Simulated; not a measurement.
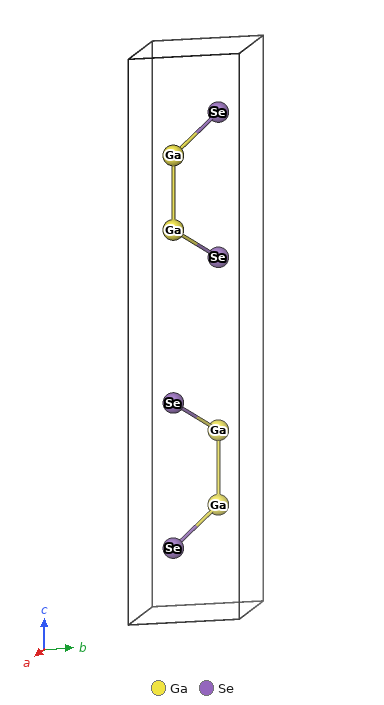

Structure drawing (ball-and-stick), viewed slightly off an axis. Lines trace the edges of the conventional unit cell.

Edges and angles: a = 3.816 Å, b = 3.816 Å, c = 18.750 Å, α = 90.00°, β = 90.00°, γ = 120.00°.

Bonding distances used: Ga–Ga up to 2.59 Å, Ga–Se up to 3.14 Å (cut-off distances).

Question: Determine the stoichiometry.

Answer: GaSe. The cell holds 4 Ga, 4 Se, counting shared atoms by their share.

Question: Space group?

Answer: P6_3/mmc (No. 194), with Ga on 4f and Se on 4f.

Question: Is the bonded network molecular, chain-like, layered or three-dimensional?

Answer: The contacts within bonding distance build GaSe layers parallel to (001).

The initial geometry was a structure based on an entry of the Crystallography Open Database. It was relaxed at fixed volume with the program, DFT PBE, scalar-relativistic, plane waves, PAW.

Run time: a run of the PBE fixed-volume relaxation behind this (8 atoms in its input) took 4.6 min of wall time on one thread of AMD EPYC 7R43 (Zen 3), with a peak memory of 0.81 GiB. The host was shared, so the time is rough. The program was a development build.
